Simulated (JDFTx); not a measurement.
**SnS: 7 runs along one coordinate**

System: SnS (Fm-3m, 2 atoms in the cell).
Method: Kohn-Sham DFT of a periodic cell, PBEsol, PseudoDojo-SR-PBEsol-0.4.1-standard, no spin polarisation (JDFTx 1.7.0 (patched build)).

The 7 runs differ only in the geometry, by an even scaling of the cell at fixed fractional positions. The structure derives from an entry of the Crystallography Open Database.

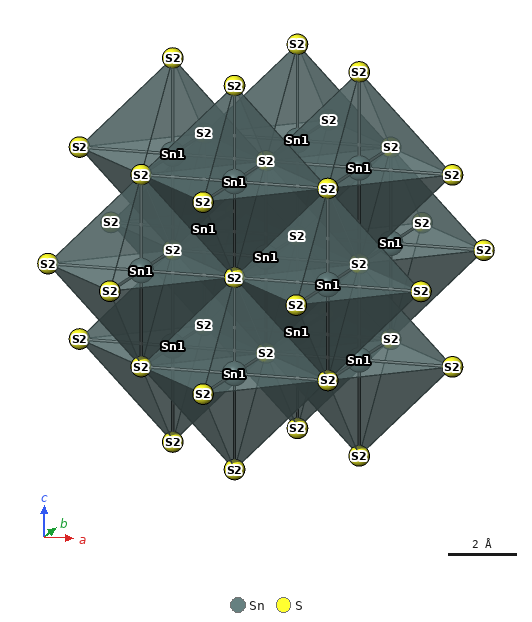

Figure 1. The structure of run 4 (polyhedral view of the cell 4 times as large as that of the calculation, set on its symmetry axes, seen slightly off an axis; polyhedra are completed across the faces of the cell; atoms are numbered from 1 in the order of the input). An atom can appear more than once, as a periodic image.

## Input of run 4
```
lattice \
    0.0000000000     5.4802057614     5.4802057614 \
    5.4802057614     0.0000000000     5.4802057614 \
    5.4802057614     5.4802057614     0.0000000000
coords-type Lattice
ion Sn     0.5000000000     0.5000000000     0.5000000000 1
ion S      0.0000000000     0.0000000000     0.0000000000 1

ion-species pseudo/Sn.upf
ion-species pseudo/S.upf
elec-cutoff 36 288
elec-ex-corr gga-PBEsol
kpoint-folding 8 8 8
elec-smearing Fermi 0.0018374661
elec-n-bands 16
electronic-SCF nIterations 100 energyDiffThreshold 1e-09
electronic-minimize nIterations 30 energyDiffThreshold 1e-7
forces-output-coords Cartesian

dump-name run.$VAR
dump End Ecomponents EigStats BandEigs Kpoints Forces Stress
```

Command:
```bash
jdftx -c 1 -i SnS.in -o SnS.out
```

Run 3 differs from it as follows:
```diff
-    0.0000000000     5.4802057614     5.4802057614 \
-    5.4802057614     0.0000000000     5.4802057614 \
-    5.4802057614     5.4802057614     0.0000000000
+    0.0000000000     5.4434247487     5.4434247487 \
+    5.4434247487     0.0000000000     5.4434247487 \
+    5.4434247487     5.4434247487     0.0000000000
```

## Results, with one run withheld

```csv
run,volume per atom (Å³),"free energy per atom, from the lowest run given (meV)",pressure (GPa),gap on the mesh (eV)
1,22.926,4.15,2.06,0.73
2,23.413,0.00,0.66,0.71
3,23.901,?,?,?
4,24.389,3.52,−1.75,0.66
5,24.877,10.42,−2.78,0.62
6,25.365,20.30,−3.71,0.53
7,25.852,32.84,−4.54,0.44
```

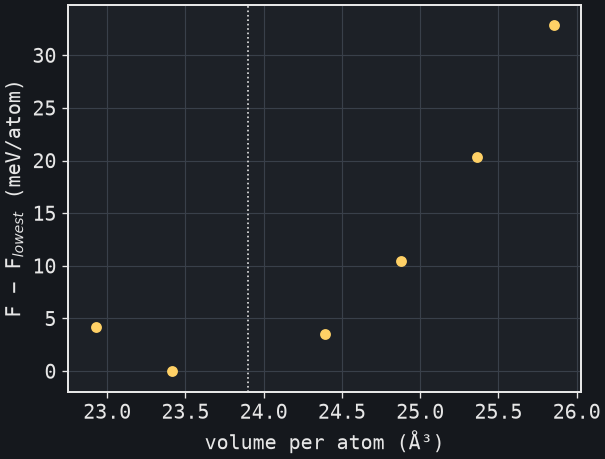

Figure 2. Free energy per atom of the runs given; the dotted line marks run 3.

What should run 3 give?

A cubic polynomial in V^(−2/3) (the Birch–Murnaghan form), fitted to the 6 runs given, misses them by under 0.01 meV per atom. With x = V^(−2/3) − 0.11876 Å⁻², it reads F = 4.0211 − 3547.6 x + 6.9182e+05 x² + 3.0088e+05 x³ (meV per atom). At run 3 it gives −0.08 meV per atom, and the run itself gives −0.08. The slope of the fit gives a pressure −dF/dV of −0.60 GPa there, and the run prints −0.61 GPa. The fit has its minimum at 23.665 Å³ per atom, where V d²F/dV² gives 61.5 GPa: the bulk modulus at this level, since symmetry fixes the shape and the positions. The gap on the mesh goes, without turning, from 0.73 eV in run 1 to 0.44 eV in run 7; run 3 has 0.68 eV. These are gaps of this functional on this mesh, which can miss the band edges; they aren't the measured gap.

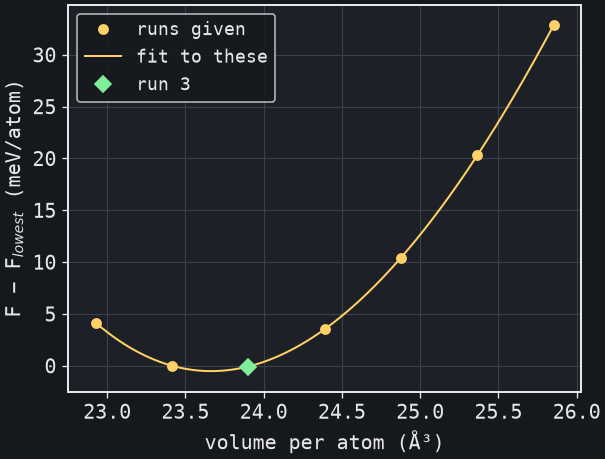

Figure 3. The fit and the withheld run.

## Some lines of the output (run 3)
```
[...]
unit cell volume = 322.587
     Etot =      -78.0026428904930924
        F =      -78.0026442810831213
	HOMO-LUMO gap: +0.025115
	Optical gap  : +0.029903 at state 4 ( [ +0.000000 +0.000000 +0.500000 ] spin 0 )
```

Time and hardware: 7 timed runs behind this (PBEsol equation of state; inputs of 2 atoms) took 39 to 44 s of wall time each (median 43 s), on one thread of AMD EPYC 9R45 (Zen 5). The hosts were shared with other jobs, which can slow a run.
